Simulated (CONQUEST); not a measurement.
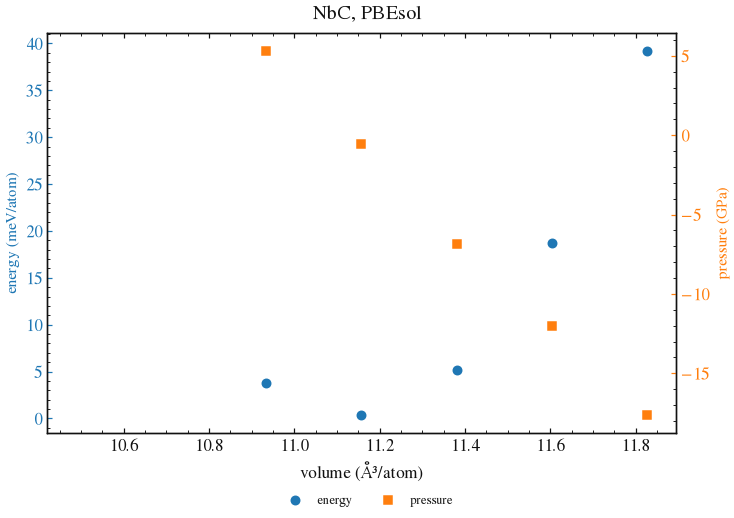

The picture above shows the energy and pressure against volume for NbC, space group Fm-3m (No. 225).

Cell as given: a = 3.160 Å, b = 3.160 Å, c = 4.469 Å, α = 90.00°, β = 90.00°, γ = 90.00°; 4 atoms.

Calculation (CONQUEST 1.3): DFT in numerical atomic orbitals with pseudopotentials, no spin polarisation; energies at scaled volumes of the given cell, shape and fractions fixed, counted from the fit's minimum, third-order Birch-Murnaghan fit. Level: PBEsol.

```json
{"setting": "k mesh", "value": "8×8×6"}
{"setting": "occupations", "value": "Fermi–Dirac"}
{"setting": "smearing width", "value": "0.05 eV"}
{"setting": "potentials", "value": "PseudoDojo NC PBEsol"}
{"setting": "program settings", "value": "basis DZP, grid points 32,32,48"}
```

The points at volume 10.49 Å³/atom and 10.71 Å³/atom are left out of the plot. What values does the calculation give there?

```
volume (Å³/atom)  energy (meV/atom)  pressure (GPa)
           10.49              42.88           22.24
           10.71              17.02           14.20
```

Cost: the PBEsol equation of state behind this needed 19 min of wall time on one thread of Intel Xeon 6975P-C (Granite Rapids). The host was shared, so the time is rough.
